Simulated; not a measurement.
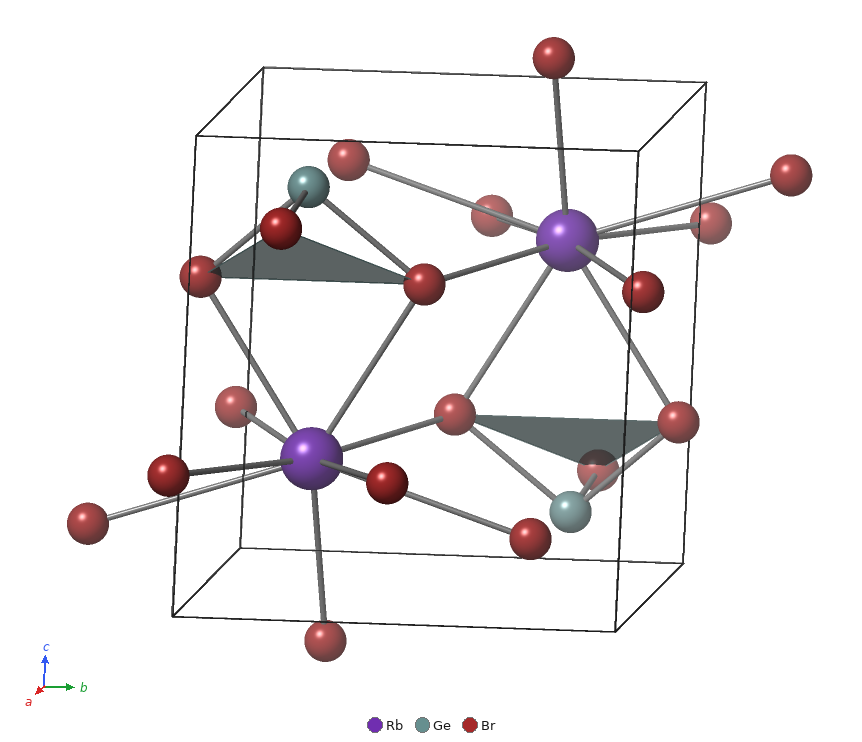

The figure gives a polyhedral picture of the atoms, viewed slightly off an axis. The lines enclose the conventional unit cell; boundary atoms appear with their images. Some neighbours outside the box are added. Cell: a = 6.070 Å, b = 7.336 Å, c = 7.870 Å, α = 90.00°, β = 105.39°, γ = 90.00°.

- The solid is RbGeBr$_{3}$.
- It takes space group P2_1/m (No. 11) on a primitive monoclinic lattice.
- Atoms per cell: 10 (2 Rb, 2 Ge, 6 Br).
- The neighbours of Ge are three Br in a trigonal pyramidal arrangement at about 2.5 Å. Each Br is bonded to three Rb and one Ge (about 3.5 to 3.9 Å to Rb, 2.5 Å to Ge).
- With all bonds counted the structure is a three-dimensional framework. Leaving out the bonds to Rb, what remains is separate GeBr3 groups.

Provenance: a structure listed in the Materials Project. Earlier steps of the study may have refined or changed the cell and positions. It was run through an electronic-structure code as a DFT input.

Timing: the r2SCAN+rVV10 single point behind this (10 atoms in its input) needed 53 s (wall time) on 4 threads of Arm Neoverse V1, with a peak memory of 2 GiB. The host was shared with other jobs. The program was a development build.
